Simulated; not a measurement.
# Single-point calculation, with input and output: VO2

The run: single-point calculation of VO2 (6 atoms in the cell). Method and program: DFT PBE, scalar-relativistic, plane waves, PAW, spin-polarised.

The structure derives from an entry of the Crystallography Open Database. Figures and captions count atoms from 1; the log counts them from 0 in places.

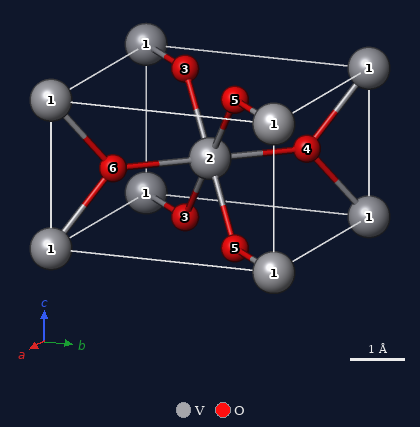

Figure 1. The structure as given in the input (ball-and-stick view of the cell of the calculation, seen slightly off an axis; atoms are numbered from 1 in the order of the input). Near neighbours in the crystal (not all of them lie inside the picture): V has 6 O at 1.90 to 1.95 Å; O has 3 V at 1.90 to 1.95 Å.

### Input file
```yaml
crystal:
  lattice:
    - [4.53, 0.0, 0.0]
    - [0.0, 4.53, 0.0]
    - [0.0, 0.0, 2.869]
  atoms:
    - { symbol: V, position: [0.0, 0.0, 0.0], spin: 2.0 }
    - { symbol: V, position: [0.5, 0.5, 0.5], spin: 2.0 }
    - { symbol: O, position: [0.305, 0.305, 0.0] }
    - { symbol: O, position: [0.195, 0.805, 0.5] }
    - { symbol: O, position: [0.695, 0.695, 0.0] }
    - { symbol: O, position: [0.805, 0.195, 0.5] }
basis:
  ecutwfc: 420
kpoints:
  mp_grid: { grid: [4, 4, 6] }
hamiltonian:
  xc: pbe
scf:
  occupations: { method: gaussian, width: 0.1 }
  lower_state_search: "off"
output:
  forces: true
  stress: true
  eigenvalues: true
  populations: true
magnetization:
  spin_polarized: true
```

Hardware: 8 threads of Arm Neoverse V1, 24 GiB of memory available, shared host.

Run as:
```bash
dft run input.yaml --threads 8 --pin off --max-ram 20480MiB --backend cpu --events-out ev --progress --plain --runs-dir out
```

### What the program printed
```
Engine: dft, aarch64-unknown-linux-gnu
Pseudopotentials: kind: paw
Pseudopotential: V, paw, valence charge 13, recommended cutoff 420 eV (normal), V.paw
Pseudopotential: O, paw, valence charge 6, recommended cutoff 420 eV (normal), O.paw
Functional definition: PBE
  parameter kappa = 0.804
  parameter beta = 0.06672455060314922
  exchange = pbe_x(kappa = kappa, mu = beta*pi^2/3)
  correlation = pbe_c(beta = beta)
Crystal: 6 atoms, lattice volume = 58.874 Å³
Basis set: ecut = 420 eV, 1153 PW (Γ), exchange–correlation on 64×64×40 points (8 copies of the dense FFT grid, shifted against one another)
Bands: 33, of which v1, the nominal top of the filled ones, is band 25 counted from 1 (24 counted from 0)
Symmetry: 16 space group operations
Space group: P42/mnm (ITA 136), of the structure as read, at distance tolerance 3.9e-5 Å
Magnetic group: BNS 136.495 (UNI 1155), of the structure as read, at distance tolerance 3.9e-5 Å
k-points: 24 of 96
Non-local potential: V, projectors of the file, l = 0: 3, l = 1: 2, l = 2: 3, l = 3: 1
Non-local potential: O, projectors of the file, l = 0: 2, l = 1: 2, l = 2: 1
PAW form: soft (Blöchl's): semilocal exchange-correlation on the pseudo side does not see the compensation charge
PAW one-centre angular grid: V, 590 points (default); XC on 64 Gauss nodes
PAW one-centre angular grid: O, 110 points (default); XC on 64 Gauss nodes
Initial density: superposition of atomic densities (chi_scale 0.1, normalization cell, long waves kept (reshape's long-wave potential 0.00 eV rms))
Starting moments: Σ|m| = 4 μB on 2 of 6 sites
Initial wavefunctions: pseudopotential atomic-orbital guess
Functional: x = pbe(κ = 0.804, μ = 0.2195149727645171), c = pbe(β = 0.06672455060314922)
SCF iter   1: F=—  HF=-8098.438477 eV  |F-HF|=—  |Δ(HF+E_count)|=         —  Δρ=7.09e-2 (↑3.77e-2 ↓7.09e-2)  dr2=2.07e0  dr2_m=1.29e0  M=2.000 μB ∫|m|=2.838 μB  β_m=0.30  ethr=3.10e-3  ⟨swp⟩=5.5  Hψ=5397  notcnv=0
preconditioner: auto → Kerker (q_TF=auto, 2.655 Å⁻¹)  [metal: Δε(μ)=0.022 eV  Ē_g=9.494 eV  σ=0.100 eV  W_gap=0.12  n_scr=18 (ndim 8)  ℏωp=28.2 eV  f_vac=0.000  D(μ)=4.53/eV (n_scr^D=46)]
spin=Collinear: Kerker preconditioning applied to the charge; magnetization (m = ρ↑ − ρ↓) channel mixes plain (no charge-response kernel on spin).
SCF iter   2: F=—  HF=-8098.519081 eV  |F-HF|=—  |Δ(HF+E_count)|=   8.06e-2  Δρ=4.80e-2 (↑3.53e-2 ↓4.80e-2)  dr2=9.87e-1  dr2_m=7.45e-1  M=2.000 μB ∫|m|=2.696 μB  β_m=0.30  ethr=3.10e-3  ⟨swp⟩=2.0  Hψ=2235  notcnv=0  defer=82
SCF iter   3: F=—  HF=-8098.552685 eV  |F-HF|=—  |Δ(HF+E_count)|=   3.36e-2  Δρ=3.15e-2 (↑2.79e-2 ↓3.15e-2)  dr2=3.10e-1  dr2_m=4.13e-1  M=2.000 μB ∫|m|=2.634 μB  β_m=0.30  ethr=1.97e-3  ⟨swp⟩=2.8  Hψ=2532  notcnv=0  defer=82
SCF iter   4: F=—  HF=-8098.599573 eV  |F-HF|=—  |Δ(HF+E_count)|=   4.69e-2  Δρ=2.42e-2 (↑2.42e-2 ↓1.90e-2)  dr2=5.62e-2  dr2_m=2.35e-1  M=2.000 μB ∫|m|=2.572 μB  β_m=0.30  ethr=6.20e-4  ⟨swp⟩=2.0  Hψ=2639  notcnv=0  defer=82
SCF iter   5: F=—  HF=-8098.651555 eV  |F-HF|=—  |Δ(HF+E_count)|=   5.20e-2  Δρ=1.60e-2 (↑1.60e-2 ↓1.46e-2)  dr2=7.20e-3  dr2_m=1.24e-1  M=2.000 μB ∫|m|=2.543 μB  β_m=0.30  ethr=1.12e-4  ⟨swp⟩=2.0  Hψ=2814  notcnv=0  defer=82
SCF iter   6: F=—  HF=-8098.674616 eV  |F-HF|=—  |Δ(HF+E_count)|=   2.31e-2  Δρ=1.13e-2 (↑1.13e-2 ↓1.12e-2)  dr2=3.42e-3  dr2_m=6.64e-2  M=2.000 μB ∫|m|=2.522 μB  β_m=0.30  ethr=1.44e-5  ⟨swp⟩=1.9  Hψ=2237  notcnv=0  defer=82
SCF iter   7: F=—  HF=-8098.689662 eV  |F-HF|=—  |Δ(HF+E_count)|=   1.50e-2  Δρ=8.74e-3 (↑7.66e-3 ↓8.74e-3)  dr2=1.51e-3  dr2_m=3.61e-2  M=2.000 μB ∫|m|=2.506 μB  β_m=0.30  ethr=6.83e-6  ⟨swp⟩=2.0  Hψ=3013  notcnv=0  defer=82
SCF iter   8: F=—  HF=-8098.695667 eV  |F-HF|=—  |Δ(HF+E_count)|=   6.00e-3  Δρ=6.19e-3 (↑6.07e-3 ↓6.19e-3)  dr2=1.50e-4  dr2_m=2.02e-2  M=2.000 μB ∫|m|=2.489 μB  β_m=0.30  ethr=3.03e-6  ⟨swp⟩=2.0  Hψ=2247  notcnv=0  defer=82
Mixer restart at iter 8: flushing history
spin-set hold released at iteration 8 (site moments contracting): the magnetisation degrees of freedom join the quasi-Newton model from the next iteration; the mixer history was flushed
SCF iter   9: F=—  HF=-8098.699018 eV  |F-HF|=—  |Δ(HF+E_count)|=   3.35e-3  Δρ=4.60e-3 (↑4.55e-3 ↓4.60e-3)  dr2=8.73e-5  dr2_m=1.12e-2  M=2.000 μB ∫|m|=2.478 μB  β_m=0.65  ethr=3.00e-7  ⟨swp⟩=2.0  Hψ=2692  notcnv=0  defer=82
SCF iter  10: F=—  HF=-8098.703337 eV  |F-HF|=—  |Δ(HF+E_count)|=   4.32e-3  Δρ=3.91e-4 (↑3.91e-4 ↓3.74e-4)  dr2=1.76e-5  dr2_m=6.89e-5  M=2.000 μB ∫|m|=2.438 μB  β_m=0.82  ethr=1.75e-7  ⟨swp⟩=3.0  Hψ=2983  notcnv=0  defer=82
SCF iter  11: F=—  HF=-8098.703314 eV  |F-HF|=—  |Δ(HF+E_count)|=   2.29e-5  Δρ=2.34e-4 (↑2.34e-4 ↓5.82e-5)  dr2=2.73e-5  dr2_m=8.43e-6  M=2.000 μB ∫|m|=2.432 μB  β_m=0.91  ethr=3.51e-8  ⟨swp⟩=2.0  Hψ=2596  notcnv=0  defer=82
SCF iter  12: F=—  HF=-8098.703330 eV  |F-HF|=—  |Δ(HF+E_count)|=   1.60e-5  Δρ=2.04e-4 (↑2.02e-4 ↓2.04e-4)  dr2=8.74e-5  dr2_m=5.76e-7  M=2.000 μB ∫|m|=2.430 μB  β_m=0.66  ethr=3.51e-8  ⟨swp⟩=2.0  Hψ=2690  notcnv=0  defer=82  recentre
SCF iter  13: F=—  HF=-8098.703316 eV  |F-HF|=—  |Δ(HF+E_count)|=   1.35e-5  Δρ=6.08e-5 (↑6.08e-5 ↓2.11e-5)  dr2=1.42e-6  dr2_m=7.15e-7  M=2.000 μB ∫|m|=2.430 μB  β_m=0.83  ethr=3.51e-8  ⟨swp⟩=2.0  Hψ=2623  notcnv=0  defer=82
iter 14 did not close the SCF: its close was put off for a magnetic moment that had not settled (scf_convergence_deferred on its scf_iter line)
SCF iter  14: F=-8098.703317 eV  HF=-8098.703317 eV  |F-HF|=1.55e-8  |Δ(HF+E_count)|=   5.85e-7  Δρ=1.02e-5 (↑1.02e-5 ↓3.74e-6)  dr2=8.37e-8  dr2_m=1.23e-8  M=2.000 μB ∫|m|=2.429 μB  β_m=0.91  ethr=2.00e-10  ⟨swp⟩=6.4  Hψ=6482  notcnv=0
SCF iter  15: F=-8098.703317 eV  HF=-8098.703317 eV  |F-HF|=2.16e-9  |Δ(HF+E_count)|=   2.28e-8  Δρ=2.29e-6 (↑2.29e-6 ↓1.49e-6)  dr2=8.21e-9  dr2_m=1.56e-10  M=2.000 μB ∫|m|=2.429 μB  ethr=1.67e-10  ⟨swp⟩=2.0  Hψ=4386  notcnv=0
SCF 1 converged in 15 iterations: F = -8098.703317 eV  dr2 = 8.21e-9
  greatest PAW one-centre occupation: 1.000 electrons in one spin orbital (limit 2), on the V atom at site 1 (counted from 0), in its partial waves of l = 0
```

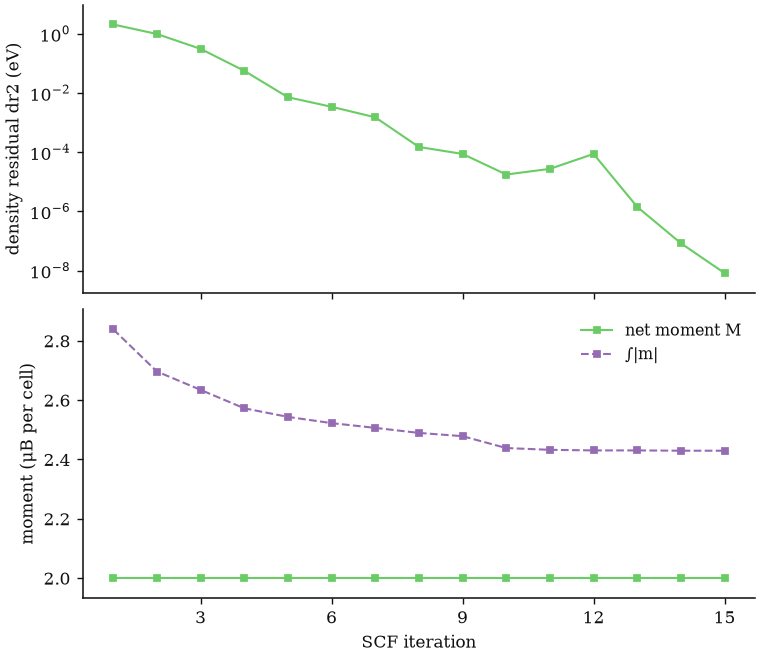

Figure 2. Convergence of the self-consistent field: density residual dr2 and magnetic moment against the SCF iteration. The residual comes down, with one marked jump up, by a factor of about 3, at step 12. The net moment stays at 2.0 μB per cell.

```
SCF converged after 15 iterations
Magnetization: 1.9998 μB (25.9999 up, 24.0001 down)
Absolute magnetization: 2.4289 μB (∫|ρ↑−ρ↓|, with the PAW one-centre terms)
Spin contamination: 0.0392 ħ² per cell (⟨S²⟩ above its minimum at these occupations)
Per-site moments (μB) at R_I (Å): [(0.8281485007996389, 0.7846618213495503), (0.8281485007996395, 0.7846618213495503), (-0.04796493664892933, 0.7846618213495504), (-0.04796493664892961, 0.7846618213495503), (-0.04796493664892954, 0.7846618213495503), (-0.047964936648929486, 0.7846618213495503)]
Free energy (F): -8098.703317 eV
Harris-Foulkes:  -8098.703317 eV  (|F-HF|=2.16e-9)
Internal energy: -8098.691246 eV  (E = F + TS)
E sigma→0 (E₀):  -8098.697282 eV
Entropy (-TS):   -0.012071 eV (-2.012 meV/atom)
Fermi energy:    11.147988 eV
--- Per-component energies (eV) ---
  E_band       = -441.375912
  E_kinetic    = 1371.624359
  E_local      = -3568.216412  (includes V_loc(G=0)·N_el)
  E_nonlocal   = 92.255306
  E_hartree    = 1449.004661
  E_xc         = -555.748274
  E_vxc        = -707.027489  (∫ρ·V_xc dr)
  E_paw        = -2851.862345  (= ΣΔE_a)
  E_vpaw       = -528.032863  (= ΣTr[D̂ρ^β])
  E_aug_tail   = 0.010332  (compensation charges beyond the density's cutoff)
  E_ewald      = -4035.758874
  E_smearing   = -0.012071  (= −TS)
  E_closure    = -0.000000  (closes the sum)
  Σ components = -8098.703317   (vs F -8098.703317, Δ=0.00e0)
--- Forces (eV/Å), atoms counted from 1 ---
  atom   1  V      0.00000000    -0.00000000     0.00000000
  atom   2  V      0.00000000     0.00000000     0.00000000
  atom   3  O     -0.38464485    -0.38464485     0.00000000
  atom   4  O      0.38464485    -0.38464485     0.00000000
  atom   5  O      0.38464485     0.38464485     0.00000000
  atom   6  O     -0.38464485     0.38464485     0.00000000
  max |Σ_I F_I| component: 5.55e-17 eV/Å
--- Stress (GPa, compression-positive) ---
        5.861710       0.000000       0.000000
        0.000000       5.861710       0.000000
        0.000000       0.000000       1.615951
  P = ⅓ Tr σ = 4.4465 GPa (44.465 kbar)
--- Band table (eV; the first three rows and the last of 48) ---
  k-point 0 ↑: bands = ["-54.9502", "-54.9407", "-28.7936", "-28.7936", "-28.7199", "-28.6985", "-28.6843", "-28.6843", "-9.0296", "-7.5994", "-6.9906", "-6.9906", "3.2516", "3.8298", "4.3068", "5.4207", "5.4207", "6.7117", "6.7117", "7.4978", "8.9128", "9.1739", "9.1739", "9.4688", "10.2157", "10.5908", "10.7135", "10.7135", "10.9164", "12.9361", "13.0066", "15.3801", "15.3801"]
  k-point 1 ↑: bands = ["-54.9418", "-54.9336", "-28.8030", "-28.7851", "-28.7740", "-28.7740", "-28.6803", "-28.6803", "-8.7420", "-7.4599", "-7.0956", "-7.0956", "3.6579", "4.1319", "4.6458", "5.1306", "5.1306", "6.6021", "7.2376", "7.2376", "7.6898", "8.4232", "8.4232", "9.4525", "10.6257", "10.8372", "10.8966", "11.2874", "11.2874", "12.8009", "13.3317", "14.9899", "14.9899"]
  k-point 2 ↑: bands = ["-54.9246", "-54.9198", "-28.9655", "-28.9558", "-28.7313", "-28.7313", "-28.6759", "-28.6759", "-8.0594", "-7.3063", "-7.3063", "-7.2605", "4.5248", "4.7103", "5.1224", "5.1224", "5.4051", "5.6159", "6.1238", "7.1963", "7.1963", "7.7656", "7.7656", "8.5990", "10.7293", "11.1248", "11.5244", "11.9807", "11.9807", "12.2276", "13.8603", "14.7267", "14.7267"]
  k-point 23 ↓: bands = ["-53.8034", "-53.8034", "-28.0412", "-28.0412", "-27.6188", "-27.6188", "-27.5156", "-27.5156", "-7.5715", "-7.5715", "-7.3458", "-7.3458", "4.6059", "4.6059", "4.6080", "4.6080", "5.8592", "5.8592", "6.5417", "6.5417", "8.2248", "8.2248", "8.7590", "8.7590", "12.1340", "12.1340", "12.6354", "12.6354", "12.7585", "12.7585", "15.1259", "15.1259", "15.2969"]
--- Löwdin populations: 6 sites ---
  site symbol       q [e]    m [muB]
     0      V     11.6418     1.1162
     1      V     11.6418     1.1162
     2      O      6.6393    -0.0620
     3      O      6.6393    -0.0620
     4      O      6.6393    -0.0620
     5      O      6.6393    -0.0620
  spilling = 0.003182 (of n_electrons = 50.000000)
```

### File populations.tsv
```
# site	symbol	l	j	q_up	q_dn
# orbitals = lowdin
# n_electrons = 50.000000
# spilling = 0.003182
0	V	0_3S	-	0.994005	0.994099
0	V	0_4S	-	0.196918	0.185833
0	V	1_3P	-	2.994513	2.994742
0	V	2_3D	-	2.193552	1.088160
1	V	0_3S	-	0.994005	0.994099
1	V	0_4S	-	0.196918	0.185833
1	V	1_3P	-	2.994513	2.994742
1	V	2_3D	-	2.193552	1.088160
2	O	0_2S	-	0.885609	0.886389
2	O	1_2P	-	2.403043	2.464276
3	O	0_2S	-	0.885609	0.886389
3	O	1_2P	-	2.403043	2.464276
4	O	0_2S	-	0.885609	0.886389
4	O	1_2P	-	2.403043	2.464276
5	O	0_2S	-	0.885609	0.886389
5	O	1_2P	-	2.403043	2.464276
```

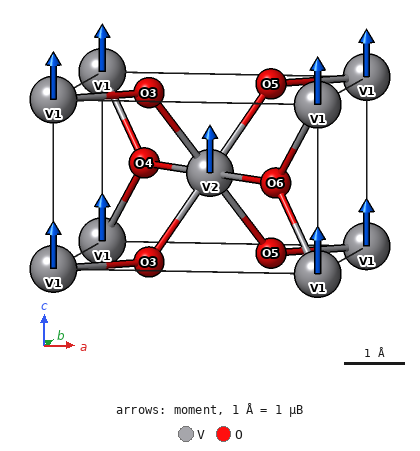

Figure 3. Magnetic moments of the sites as blue arrows (ball-and-stick view of the cell of the calculation, seen slightly off an axis; atoms are numbered from 1 in the order of the input); small moments hardly show. The run is collinear, so the axis drawn is arbitrary. Site moments: V1, V2 (0.83 μB). They are counted near the atoms and needn't add up to the moment of the cell.

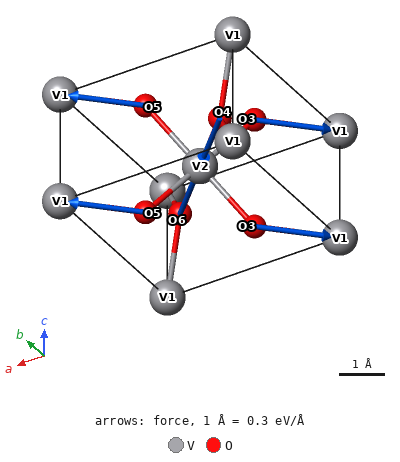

Figure 4. Forces on the atoms as blue arrows (ball-and-stick view of the cell of the calculation, seen at an oblique angle; atoms are numbered from 1 in the order of the input). The largest act on all 4 O atoms (0.54 eV/Å). The geometry is not a stationary point of this energy.

### Results in brief

```json
{"quantity": "outcome", "value": "converged"}
{"quantity": "space group (tolerance 0.01 Å)", "value": "P4₂/mnm (136)"}
{"quantity": "electrons treated", "value": "50"}
{"quantity": "free energy", "value": "−8098.7033 eV"}
{"quantity": "Fermi energy", "value": "11.148 eV"}
{"quantity": "gap on the k-point mesh", "value": "none (metallic)"}
{"quantity": "net moment of the cell", "value": "2.00 μB"}
{"quantity": "integrated absolute moment", "value": "2.43 μB"}
{"quantity": "pressure", "value": "4.45 GPa"}
{"quantity": "largest force (length of the vector)", "value": "0.544 eV/Å"}
{"quantity": "wall time", "value": "1.7 s (CPU time 11 s)"}
{"quantity": "peak memory", "value": "0.43 GiB"}
```
